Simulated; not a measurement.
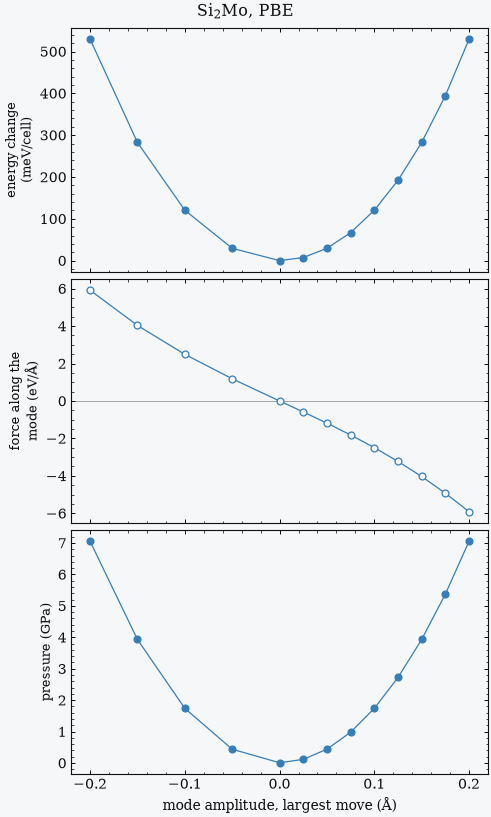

The picture above shows the energy change, force along the mode and pressure against mode amplitude for Si₂Mo, space group I4/mmm (No. 139).

The given structure:
```yaml
crystal:
  lattice:
    - [-1.60842, 1.60842, 3.93651]
    - [1.60842, -1.60842, 3.93651]
    - [1.60842, 1.60842, -3.93651]
  atoms:
    - { symbol: Si, position: [0.33510, 0.33510, 0.00000] }
    - { symbol: Si, position: [0.66490, 0.66490, 0.00000] }
    - { symbol: Mo, position: [0.00000, 0.00000, 0.00000] }
```

Displacement pattern for amplitude 1 (x, y, z for each atom, in the order of the cell):
| atom | x | y | z |
| --- | --- | --- | --- |
| Si1 | 0.71 | 0.71 | 0.00 |
| Si2 | 0.71 | 0.71 | 0.00 |
| Mo3 | −0.41 | −0.41 | 0.00 |

Computed with an electronic-structure code: a normal mode of the cell frozen into a crystal at growing amplitude, by plane-wave density functional theory with PAW datasets, free energies less that of the undisturbed cell, pressure positive in compression; scalar-relativistic. Level: PBE, no spin polarisation.

wave cutoff 420 eV; k mesh 20×20×20; occupations Gaussian; smearing width 0.15 eV; k shift (0, 0, 0) (mesh steps); start relaxed.

The points at mode amplitude −0.15, −0.05, 0.1 and 0.2 follow from computed ones by symmetry.

Q: Is the starting structure at a minimum along this coordinate?

A: Yes: the energy rises on both sides of the starting structure, which is therefore a minimum along this path.

Q: How does the force along the mode vary with mode amplitude?

A: It falls from 5.9 eV/Å at mode amplitude −0.200 Å to −5.9 eV/Å at 0.200 Å, and changes sign near 0.000 Å.

Cost: 9 of the runs behind this (PBE single point; inputs of 3 atoms) took 17 to 47 s of wall time each (median 34 s), on 1 to 2 threads of Arm Neoverse V1 or Arm Neoverse V2. Launch command of the longest: `dft run input.yaml --threads 2 --pin off --max-ram 5120MiB --backend cpu --events-out ev --progress --plain --runs-dir out`. The hosts were shared with other jobs. The program was a development build.
